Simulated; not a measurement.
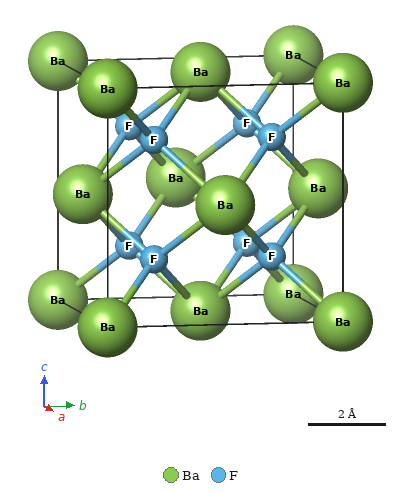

The structure (ball-and-stick view of the cell 4 times as large as that of the calculation, set on its symmetry axes, seen slightly off an axis). Near neighbours in the crystal (not all of them lie inside the picture): Ba has 8 F at 2.71 Å; F has 4 Ba at 2.71 Å.

## Single-point calculation, with input and output: BaF₂

BaF₂ (3 atoms in the cell), computed with DFT PBE, scalar-relativistic, plane waves, PAW, no spin polarisation.

The structure derives from an entry of the Crystallography Open Database. It belongs to a series of runs on one base structure; here: a random strain and shift of atoms, as far as a chosen symmetry allows.

### The program's output
```
Engine: dft, x86_64-unknown-linux-gnu
Pseudopotentials: kind: paw
Pseudopotential: Ba, paw, valence charge 10, recommended cutoff 420 eV (normal), Ba.paw
Pseudopotential: F, paw, valence charge 7, recommended cutoff 420 eV (normal), F.paw
Functional definition: PBE
  parameter kappa = 0.804
  parameter beta = 0.06672455060314922
  exchange = pbe_x(kappa = kappa, mu = beta*pi^2/3)
  correlation = pbe_c(beta = beta)
Crystal: 3 atoms, lattice volume = 61.074 Å³
Basis set: ecut = 420 eV, 1243 PW (Γ), exchange–correlation on 60×60×60 points (8 copies of the dense FFT grid, shifted against one another)
Bands: 16, of which v1, the nominal top of the filled ones, is band 12 counted from 1 (11 counted from 0)
Symmetry: 48 space group operations
Space group: Fm-3m (ITA 225), of the structure as read, at distance tolerance 3.9e-5 Å
k-points: 16 of 216
Non-local potential: Ba, projectors of the file, l = 0: 3, l = 1: 2, l = 2: 2, l = 3: 2
Non-local potential: F, projectors of the file, l = 0: 2, l = 1: 2, l = 2: 1
PAW form: soft (Blöchl's): semilocal exchange-correlation on the pseudo side does not see the compensation charge
PAW one-centre angular grid: Ba, 194 points (default); XC on 64 Gauss nodes
PAW one-centre angular grid: F, 110 points (default); XC on 64 Gauss nodes
Initial density: superposition of atomic densities (neutral atoms: chi_scale 0, normalization atom), corrected by the library's trained network
Initial wavefunctions: pseudopotential atomic-orbital guess
Functional: x = pbe(κ = 0.804, μ = 0.2195149727645171), c = pbe(β = 0.06672455060314922)
SCF iter   1: F=—  HF=-7572.408825 eV  |F-HF|=—  |Δ(HF+E_count)|=         —  Δρ=7.83e-4  dr2=3.65e-4  ethr=1.77e-3  ⟨swp⟩=8.1  Hψ=1813  notcnv=0
preconditioner: auto → none  [insulator: Δε(μ)=6.729 eV  Ē_g=16.628 eV  σ=0.020 eV  W_gap=1.00  n_scr=14 (ndim 8)  ℏωp=23.3 eV  f_vac=0.138  D(μ)=0.00/eV (n_scr^D=0)  ε∞_Penn≈3.0]
SCF iter   2: F=—  HF=-7572.409492 eV  |F-HF|=—  |Δ(HF+E_count)|=   6.68e-4  Δρ=1.17e-3  dr2=5.55e-4  ethr=1.52e-6  ⟨swp⟩=2.1  Hψ=641  notcnv=0
SCF iter   3: F=—  HF=-7572.409408 eV  |F-HF|=—  |Δ(HF+E_count)|=   8.44e-5  Δρ=2.87e-4  dr2=3.63e-5  ethr=1.52e-6  ⟨swp⟩=2.0  Hψ=355  notcnv=0
SCF iter   4: F=—  HF=-7572.409592 eV  |F-HF|=—  |Δ(HF+E_count)|=   1.84e-4  Δρ=1.68e-4  dr2=1.52e-5  ethr=1.51e-7  ⟨swp⟩=2.1  Hψ=453  notcnv=0
SCF iter   5: F=—  HF=-7572.409590 eV  |F-HF|=—  |Δ(HF+E_count)|=   2.48e-6  Δρ=7.14e-5  dr2=2.61e-6  ethr=6.35e-8  ⟨swp⟩=2.6  Hψ=343  notcnv=0
SCF iter   6: F=—  HF=-7572.409589 eV  |F-HF|=—  |Δ(HF+E_count)|=   4.84e-7  Δρ=3.02e-5  dr2=4.99e-7  ethr=1.09e-8  ⟨swp⟩=2.1  Hψ=320  notcnv=0
SCF iter   7: F=-7572.409589 eV  HF=-7572.409589 eV  |F-HF|=2.85e-8  |Δ(HF+E_count)|=   1.26e-7  Δρ=7.65e-6  dr2=3.22e-8  ethr=4.17e-10  ⟨swp⟩=3.1  Hψ=1047  notcnv=0
SCF 1 converged in 7 iterations: F = -7572.409589 eV  dr2 = 3.22e-8
  greatest PAW one-centre occupation: 0.955 electrons in one spin orbital (limit 2), on the Ba atom at site 0 (counted from 0), in its partial waves of l = 0
SCF converged after 7 iterations
Free energy (F): -7572.409589 eV
Harris-Foulkes:  -7572.409589 eV  (|F-HF|=2.85e-8)
Internal energy: -7572.409589 eV  (E = F + TS)
E sigma→0 (E₀):  -7572.409589 eV
Fermi energy:    6.257119 eV
--- Per-component energies (eV) ---
  E_band       = -107.218381
  E_kinetic    = 582.998133
  E_local      = -1567.353292  (includes V_loc(G=0)·N_el)
  E_nonlocal   = 203.421173
  E_hartree    = 592.050930
  E_xc         = -329.881559
  E_vxc        = -342.897765  (∫ρ·V_xc dr)
  E_paw        = -5626.496383  (= ΣΔE_a)
  E_vpaw       = -167.485299  (= ΣTr[D̂ρ^β])
  E_aug_tail   = 0.004139  (compensation charges beyond the density's cutoff)
  E_ewald      = -1427.152729
  E_smearing   = -0.000000  (= −TS)
  E_closure    = -0.000000  (closes the sum)
  Σ components = -7572.409589   (vs F -7572.409589, Δ=0.00e0)
--- Forces (eV/Å), atoms counted from 1 ---
  atom   1  Ba    -0.00000000     0.00000000    -0.00000000
  atom   2  F     -0.00000000     0.00000000     0.00000000
  atom   3  F      0.00000000     0.00000000    -0.00000000
  max |Σ_I F_I| component: 6.94e-18 eV/Å
--- Stress (GPa, compression-positive) ---
       -0.124766      -0.000000      -0.000000
       -0.000000      -0.124766       0.000000
       -0.000000      -0.000000      -0.124766
  P = ⅓ Tr σ = -0.1248 GPa (-1.248 kbar)
--- Band table (eV; the first three rows and the last of 16) ---
  k-point 0: bands = ["-20.1432", "-15.9877", "-15.9540", "-5.0125", "-5.0125", "-5.0125", "1.5028", "1.5028", "1.5028", "2.8224", "2.8224", "2.8224", "9.6250", "12.0803", "12.0803", "14.1651"]
  k-point 1: bands = ["-20.0985", "-16.0195", "-16.0012", "-5.0567", "-5.0501", "-5.0501", "1.6079", "1.6079", "1.7602", "2.6555", "2.7897", "2.7897", "10.2080", "12.0525", "12.0525", "13.8355"]
  k-point 2: bands = ["-20.0047", "-16.1421", "-16.0416", "-5.1335", "-5.1225", "-5.1225", "1.8047", "1.8047", "2.2753", "2.3950", "2.7413", "2.7413", "11.2800", "12.0433", "12.0433", "13.1257"]
  k-point 15: bands = ["-19.8896", "-16.2330", "-16.1442", "-5.3812", "-5.2455", "-4.9972", "1.6551", "2.3894", "2.5647", "2.5745", "2.6187", "2.7365", "10.3569", "12.2358", "12.8369", "13.3389"]
```

This output came from the following input.

### Input file
```yaml
crystal:
  lattice:
    - [0.0, 3.125656413, 3.125656413]
    - [3.125656413, 0.0, 3.125656413]
    - [3.125656413, 3.125656413, 0.0]
  atoms:
    - { symbol: Ba, position: [0.0, 0.0, 0.0] }
    - { symbol: F, position: [0.25, 0.25, 0.25] }
    - { symbol: F, position: [0.75, 0.75, 0.75] }
basis:
  ecutwfc: 420
kpoints:
  mp_grid: { grid: [6, 6, 6] }
hamiltonian:
  xc: pbe
scf:
  occupations: { method: gaussian, width: 0.02 }
output:
  forces: true
  stress: true
  eigenvalues: true
```

Command:
```bash
dft run input.yaml --threads 1 --pin off --max-ram 1331MiB --backend cpu --events-out ev --progress --plain --runs-dir out
```

### Results in brief

- outcome: converged
- space group (tolerance 0.01 Å): Fm-3m (225)
- electrons treated: 24
- free energy: −7572.4096 eV
- Fermi energy: 6.257 eV
- gap on the k-point mesh: 6.74 eV
- pressure: −0.12 GPa
- largest force (length of the vector): under 0.001 eV/Å
- hardware: 1 thread of an x86-64 CPU, shared host
- wall time: 1.1 s
- peak memory: 0.37 GiB
